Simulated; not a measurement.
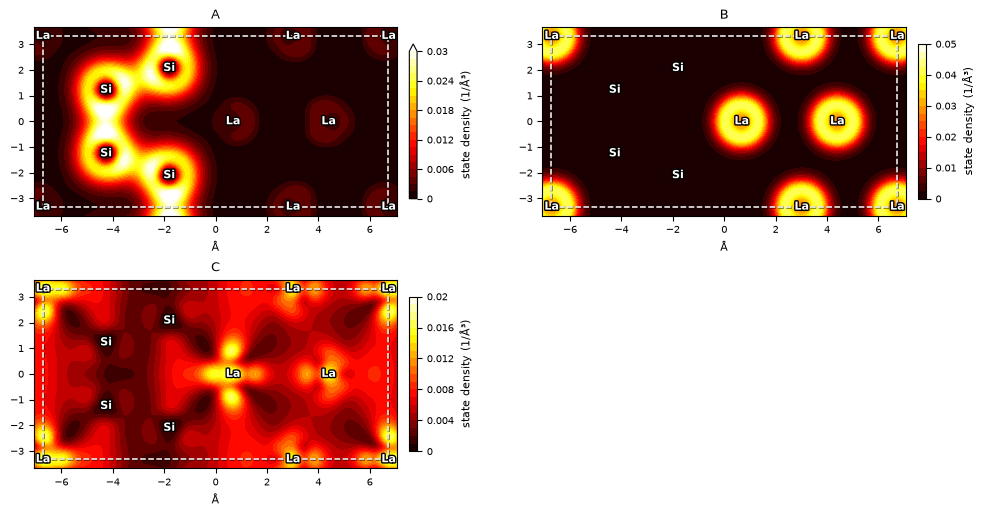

LaSi: densities of the states in three energy windows, on the (100) plane of the conventional cell.

Space group Cmcm. The cell comes from a database of computed structures, not from a measurement.

Theory: DFT PBE, scalar-relativistic, plane waves, PAW.

In a PAW calculation such maps are meaningful between the atoms, not at the nuclei.

**The windows, about the Fermi level, are −16.9 to −15.7 eV, −9.7 to −4.4 eV and −0.25 to +0.25 eV. Which panel shows which?**

Panel A: −9.7 to −4.4 eV, a separate group of bands, mainly Si 3s (55 %), La 5d (15 %) and Si 3p (15 %).
Panel B: −16.9 to −15.7 eV, a separate group of bands (semicore or deep states), mainly La 5p (95 %).
Panel C: −0.25 to +0.25 eV, the states at the Fermi level, mainly La 5d (70 %) and Si 3p (15 %).
The characters are Löwdin shares on a minimal set of atomic orbitals. At the bottom of an sp band the diffuse p orbitals of such a set take a share of s-like charge between the atoms, so the p share there is overstated.

Of two timed runs behind this (inputs of 8 atoms), the shorter took 32 s of wall time and the longer 63 s, on 2 threads of Intel Xeon at 2.7 GHz. Launch command: `dft run input.yaml --threads 2 --pin off --max-ram 4096MiB --backend cpu --events-out ev --progress --plain --runs-dir out`. The hosts were shared, and the program was a development build.
